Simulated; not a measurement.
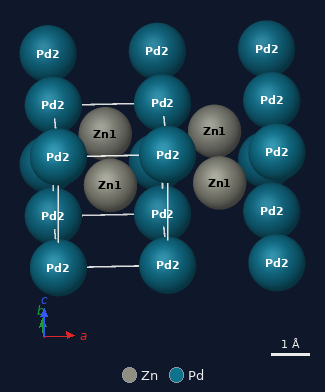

Starting structure of crystalline ZnPd (set up in P4/mmm). A spheres-only model of the cell of the calculation, repeated 2 × 2 × 1 with one cell outlined, seen from a free direction.

Method: DFT PBE, scalar-relativistic, plane waves, PAW.

Input
```yaml
crystal:
  lattice:
    - [2.9298820607, 0.0, 0.0]
    - [0.0, 2.9298820607, 0.0]
    - [0.0, 0.0, 3.3667449451]
  atoms:
    - { symbol: Zn, position: [0.5, 0.5, 0.5] }
    - { symbol: Pd, position: [0.0, 0.0, 0.0] }
basis:
  ecutwfc: 420
kpoints:
  mp_grid: { grid: [18, 18, 16] }
hamiltonian:
  xc: pbe
scf:
  occupations: { method: gaussian, width: 0.1 }
output:
  forces: true
  stress: true
  eigenvalues: true
relax:
  adjacent_minimum: "off"
  f_tol: 0.01
  max_steps: 80
  cell: { stress_tol: 0.05 }
```

Command:
```bash
dft run input.yaml --threads 1 --pin off --max-ram 2560MiB --backend cpu --events-out ev --progress --plain --runs-dir out
```

What does the optimiser find from here?

Answer. Over 3 accepted moves (4 points after the start) the energy falls by 0.6 meV per atom. All forces vanish by symmetry, so only the cell relaxes. The pressure goes from −0.24 to −0.02 GPa. At 1 point the geometry stayed and the basis and grid were re-selected for the new cell (energy shift of less than 0.05 meV per atom at most each time). The atoms keep their places relative to the cell (all moves are under 0.005 Å). Cell: a = b 2.930 → 2.909 Å (−0.7 %), c 3.367 → 3.411 Å (+1.3 %). Volume −0.1 %. Some distances before and after: Pd2–Pd2 2.930 → 2.909 Å, Zn1–Zn1 2.930 → 2.909 Å. The space group stays P4/mmm (No. 123).

After the run, drawn alike:

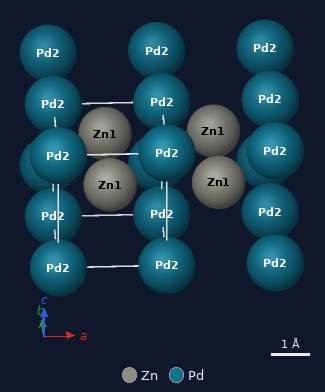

Run time: the PBE cell relaxation behind this (2 atoms in its input) took 69 s on one thread of Arm Neoverse V1, with a peak memory of 0.52 GiB. The host was shared with other jobs. The program was a development build.
